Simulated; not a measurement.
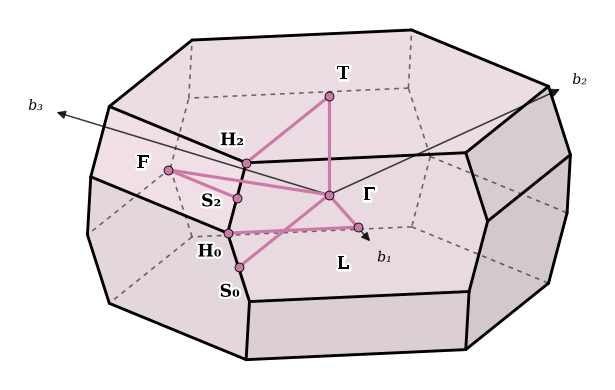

For AgPt, the input geometry of an electronic-structure calculation (not necessarily at equilibrium): the first Brillouin zone and its special points. The drawing is computed from the coordinates (standard cell, symmetry found to 0.002 Å).

Space group No. 166, R-3m, hexagonal axes; a = 2.795 Å, b = 2.795 Å, c = 14.239 Å, α = 90.00°, β = 90.00°, γ = 120.00°.

Labels and path follow the convention of Hinuma et al. (2017), as computed by seekpath; the arrows show the directions of the reciprocal primitive vectors b₁, b₂, b₃, in which coordinates are given; lengths include the factor 2π.

Question: List the special points with their coordinates and distances from Γ.

Answer:
| point | k₁ | k₂ | k₃ | length of k (1/Å) |
| --- | --- | --- | --- | --- |
| Γ | 0 | 0 | 0 | 0.000 |
| T | 1/2 | 1/2 | 1/2 | 0.662 |
| L | 1/2 | 0 | 0 | 1.316 |
| F | 1/2 | 0 | 1/2 | 1.371 |
| S₀ | 0.343 | −0.343 | 0 | 1.542 |
| S₂ | 0.657 | 0 | 0.343 | 1.542 |
| H₀ | 1/2 | −0.186 | 0.186 | 1.559 |
| H₂ | 0.814 | 0.186 | 1/2 | 1.559 |

Question: What is the zone's volume?

Answer: (2π)³ over the primitive cell's volume of 32.12 Å³: 7.72 Å⁻³.

Timing: the LDA single point behind this (2 atoms in its input) took 30 s (wall time) on one thread (processor not recorded). The program was a development build.
